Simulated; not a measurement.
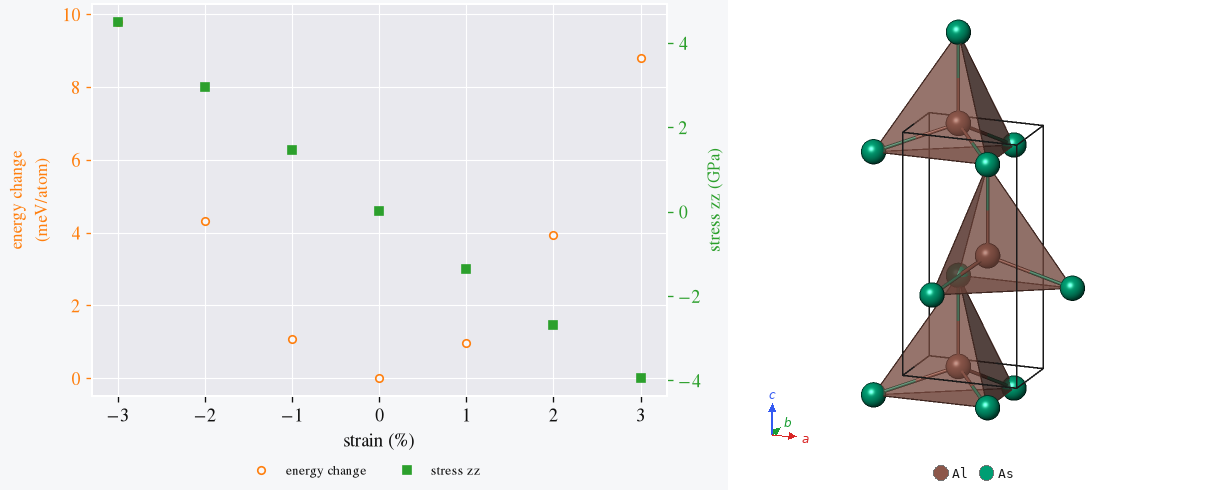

The figure shows the energy change and stress zz against strain for AlAs, space group P6_3mc (No. 186). The cell is drawn beside the plot.

Cell as given: a = 4.042 Å, b = 4.042 Å, c = 6.641 Å, α = 90.00°, β = 90.00°, γ = 120.00°; 4 atoms.

Computed with an electronic-structure code: energy, stress and cell of a relaxed crystal along a series of strains, atoms and what the cell freedom names relaxed within the symmetry; stress is positive in compression; plane waves with PAW datasets, Γ-centred k mesh; energies extrapolated to zero smearing. Level: PBE, no spin polarisation.

| setting | value |
| --- | --- |
| wave cutoff | 420 eV |
| k mesh | 12×12×4 |
| occupations | Gaussian |
| smearing width | 0.02 eV |
| strain kind | stretch along c with a and b held |
| cell freedom | cell held, only c stretched |

**Is the starting structure at a minimum along this coordinate?**

Yes: the energy rises on both sides of the starting structure, which is therefore a minimum along this path.

**What does the stress zz do across the range?**

It falls from 4.49 GPa at strain −3 % to −3.95 GPa at 3 %, and changes sign near 0 %.

Wall times with 4 atoms in the input: PBE single point, 8.6 s on one thread of Arm Neoverse V1; PBE relaxation (5 runs), 21 to 22 s each on one thread of Arm Neoverse V2. The times give a sense of scale, and aren't a controlled comparison. The hosts were shared, and the program was a development build.
